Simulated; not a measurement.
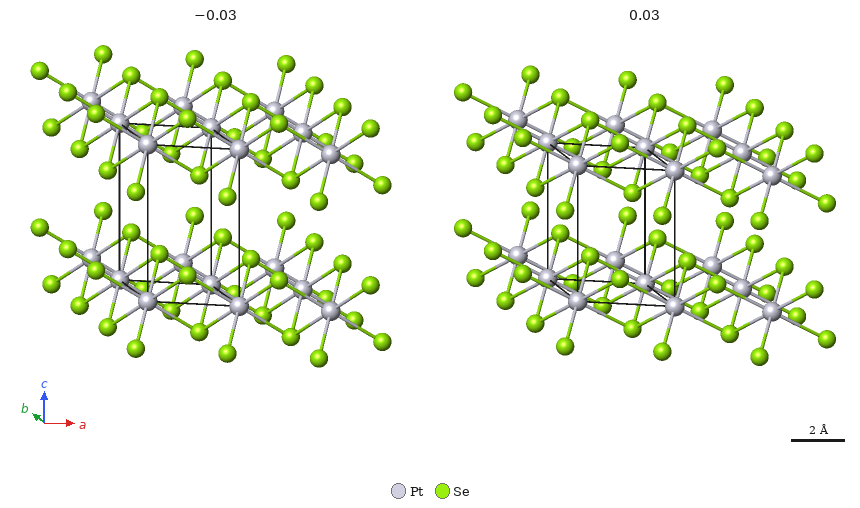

A crystal of PtSe2 (set up in P-3m1), under biaxial strain in the a–b plane (c and atoms relaxed), with energies (extrapolated to zero smearing) counted from the relaxed crystal, which is the row at zero. The picture shows the first and the last member. The picture is a ball-and-stick view of the cell of the calculation, repeated 2 × 2 × 1 with one cell outlined, seen slightly off an axis.

Computed with an electronic-structure code: DFT r2SCAN, scalar-relativistic, plane waves, PAW. Settings: plane-wave cutoff 500 eV; k-point mesh 12 × 12 × 6; occupations gaussian; smearing width 0.02 eV; no spin polarisation; force threshold 0.008 eV/Å.

```tsv
strain	energy (meV/atom)	a (Å)	c (Å)
−0.03	22.07	3.606	6.209
−0.02	9.61	3.643	6.096
−0.01	2.34	3.680	5.964
0.0	0.00	3.717	5.822
0.01	2.33	3.755	5.683
0.02	?	?	?
0.03	19.82	3.829	5.383
```

> Fill in the missing row.

A parabola through three neighbouring rows (0.0, 0.01, 0.03) gives, with Lagrange weights, (−0.3333)(0.00) + (1.0000)(2.33) + (0.3333)(19.82) = 8.94 meV/atom. The calculation gives 9.03 meV/atom (a = 3.792 Å, c = 5.533 Å). The estimate is 0.09 meV/atom too low. From the first member to the last: Pt–Se 2.494 → 2.541 Å.

The whole series:

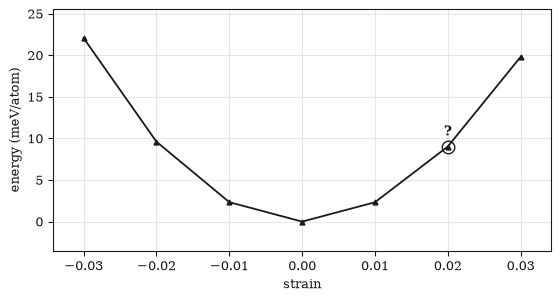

Whether another phase lies lower wasn't checked.

Limits of the set-up: without a dispersion correction the spacing of layers or molecules that only dispersion holds together is unreliable.

Wall times with 3 atoms in the input, where recorded: r2SCAN single point, 26 s on one thread of Arm Neoverse V2; r2SCAN cell relaxation (6 runs), 4.4 to 6 min each on one thread of Intel Xeon at 2.5 GHz (Skylake/Cascade Lake). Launch command: `dft run input.yaml --threads 1 --pin off --max-ram 2560MiB --backend cpu --events-out ev --progress --plain --runs-dir out`. This isn't a like-for-like benchmark. The hosts were shared, so the times are rough. The program was a development build.
